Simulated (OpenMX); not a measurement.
## Energy of Ge along an even scaling of the cell

System: Ge (2 atoms in the cell).
Method: Kohn-Sham DFT of a periodic cell, LDA, OpenMX 2013 LDA set, no spin polarisation (OpenMX 3.8.5).

The 7 runs differ only in the geometry, by an even scaling of the cell at fixed fractional positions. The structure derives from a Materials Project entry.

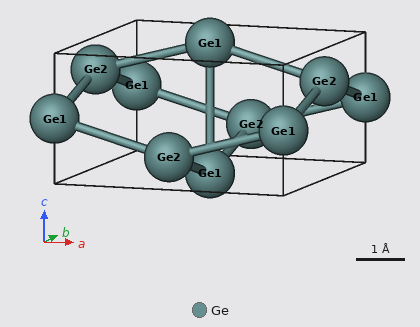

Figure 1. The structure of run 4 (ball-and-stick view of the cell 2 times as large as that of the calculation, set on its symmetry axes, seen slightly off an axis; atoms are numbered from 1 in the order of the input). An atom can appear more than once, as a periodic image.

## Input of run 4
```
System.CurrrentDirectory             ./
System.Name                          Ge
DATA.PATH                            ./DFT_DATA13
level.of.stdout                      1
level.of.fileout                     0
Species.Number                       1
<Definition.of.Atomic.Species
  Ge  Ge7.0-s3p2d2           Ge_CA13
Definition.of.Atomic.Species>

Atoms.Number                         2
Atoms.SpeciesAndCoordinates.Unit     FRAC
<Atoms.SpeciesAndCoordinates
    1  Ge    0.5000000000    0.5000000000    0.0000000000   2.000  2.000
    2  Ge    0.2500000000    0.7500000000    0.5000000000   2.000  2.000
Atoms.SpeciesAndCoordinates>

Atoms.UnitVectors.Unit               Ang
<Atoms.UnitVectors
    -2.5744897190    2.5744897190    1.3974126432
     2.5744897190   -2.5744897190    1.3974126432
     2.5744897190    2.5744897190   -1.3974126432
Atoms.UnitVectors>

scf.XcType                           LDA
scf.SpinPolarization                 off
scf.ElectronicTemperature            580.226
scf.energycutoff                     300.0
scf.maxIter                          100
scf.EigenvalueSolver                 band
scf.Kgrid                            11 11 11
scf.Mixing.Type                      rmm-diisk
scf.Init.Mixing.Weight               0.05
scf.Min.Mixing.Weight                0.001
scf.Max.Mixing.Weight                0.3
scf.Mixing.History                   25
scf.Mixing.StartPulay                8
scf.criterion                        1.0e-8
scf.stress.tensor                    on
MD.Type                              nomd
Band.dispersion                      on
Band.Nkpath                          9
<Band.kpath
   12   0.000000  0.000000  0.000000    0.000000  0.000000  0.500000  G X
   12   0.000000  0.000000  0.500000   -0.500000  0.500000  0.500000  X M
   17  -0.500000  0.500000  0.500000    0.000000  0.000000  0.000000  M G
   20   0.000000  0.000000  0.000000    0.323656  0.323656 -0.323656  G Z
   13   0.323656  0.323656 -0.323656    0.250000  0.250000  0.250000  Z P
    9   0.250000  0.250000  0.250000    0.000000  0.500000  0.000000  P N
   10   0.000000  0.500000  0.000000   -0.323656  0.676344  0.323656  N Z1
   11  -0.323656  0.676344  0.323656   -0.500000  0.500000  0.500000  Z1 M
   16   0.000000  0.000000  0.500000    0.250000  0.250000  0.250000  X P
Band.kpath>
```

Command:
```bash
openmx Ge.dat -nt 1 > Ge.std
```

Run 5 has the same physical settings and fractional positions; its lattice vectors (Å) are:
```
  -2.591540    2.591540    1.406667
   2.591540   -2.591540    1.406667
   2.591540    2.591540   -1.406667
```

## Results, with one run withheld

| run | volume per atom (Å³) | free energy per atom, from the lowest run given (meV) |
| --- | --- | --- |
| 1 | 17.413 | 10.82 |
| 2 | 17.783 | 3.18 |
| 3 | 18.154 | 0.00 |
| 4 | 18.524 | 0.80 |
| 5 | 18.895 | ? |
| 6 | 19.265 | 12.60 |
| 7 | 19.636 | 22.91 |

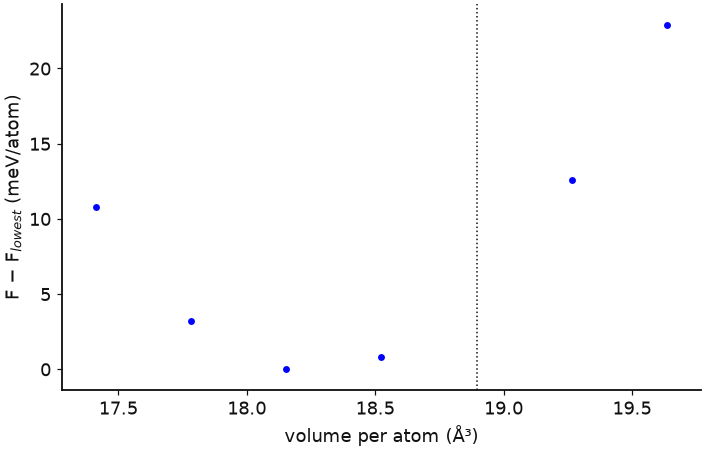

Figure 2. Free energy per atom of the runs given; the dotted line marks run 5.

Fit the runs given and predict run 5.

A cubic polynomial in V^(−2/3) (the Birch–Murnaghan form), fitted to the 6 runs given, misses them by at most 0.01 meV per atom. With x = V^(−2/3) − 0.14330 Å⁻², it reads F = 0.26283 − 918.51 x + 5.01e+05 x² + 1.2725e+06 x³ (meV per atom). At run 5 it gives 5.13 meV per atom, and the run itself gives 5.16. The fit has its minimum at 18.260 Å³ per atom, where V d²F/dV² gives 81.8 GPa. Cell shape and fractional positions are held, so this is the stiffness under even scaling; the relaxed bulk modulus wasn't computed.

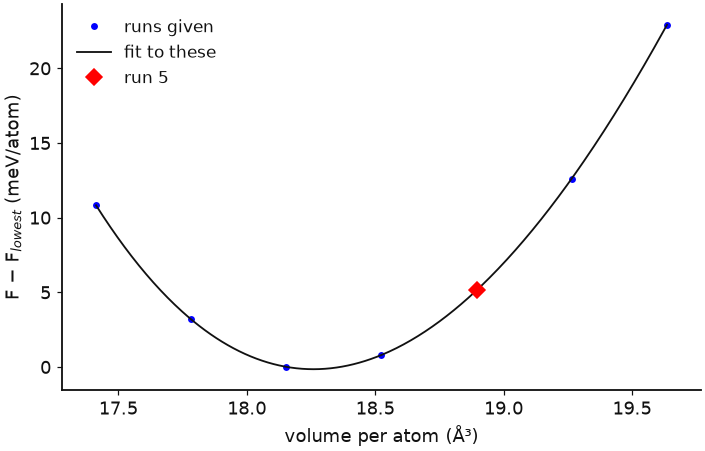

Figure 3. The fit and the withheld run.

## Some lines of the output (run 5)
```
[...]
  Cell_Volume =    255.013788011308 (Bohr^3)
        Total energy (Hartree) at MD = 1
   kloop=0
   kloop=1
   kloop=665
```

Notes: With a small basis of atomic orbitals these values can differ much from converged plane-wave results.

Wall times with 2 atoms in the input: LDA single point (6 runs), 71 to 79 s each; LDA band structure, 97 s. They ran on one thread of Intel Xeon 6975P-C (Granite Rapids). This isn't a like-for-like benchmark. The hosts were shared with other jobs, which can slow a run.
